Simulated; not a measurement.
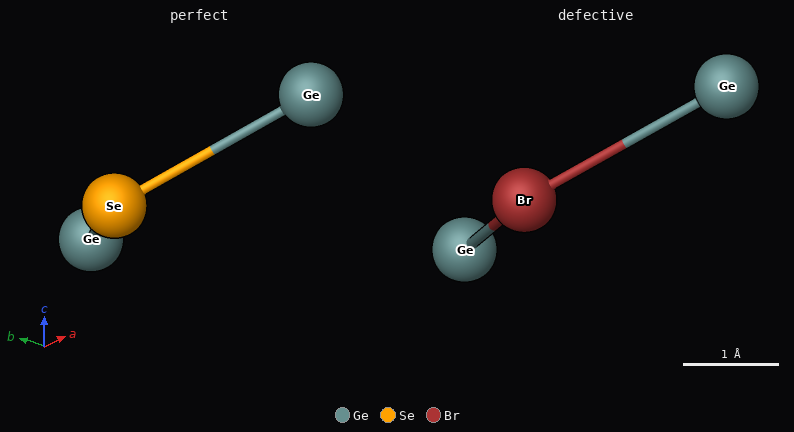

Left: perfect GeSe₂. Right: the same region with one point defect, after relaxing the atoms in a supercell of 48 sites. Style: ball-and-stick. Shown: the atoms within 3.8 Å of one point, from a free direction.

Computed with an electronic-structure code, DFT PBE, scalar-relativistic, plane waves, PAW. Set-up: plane-wave cutoff 420 eV; k-point mesh 2 × 2 × 2; occupations gaussian; smearing width 0.01 eV; collinear spin. The cell is small and the k-mesh coarse, so the numbers are rough. The axes drawn are those of the host's conventional cell.

**What kind of defect was made?**

A selenium atom is replaced by bromine.

The charge state of the cell is 0.

**How does the lattice respond?**

In the host the Se atom has 2 Ge at 2.40 Å; the Br atom ends with 2 Ge at 2.56 Å. Of the host's atoms, a germanium atom moves furthest from its site, by 0.34 Å. The Br atom itself moves about 0.22 Å from where it was put, the exact value depending on how a shift of the host is counted. The cell's net moment is 1.00 μB. Relaxing the atoms from the host's sites lowers the energy by 0.55 eV. At a tolerance of 0.02 Å the relaxed supercell has space group C2.

Wall-clock times with 48 atoms in the input, where recorded: PBE single point, 21 s; PBE relaxation, 9.3 min. They ran on 4 threads of AMD EPYC 9R45 (Zen 5). The times give a sense of scale, and aren't a controlled comparison. The machines were shared, and the program was a development build.
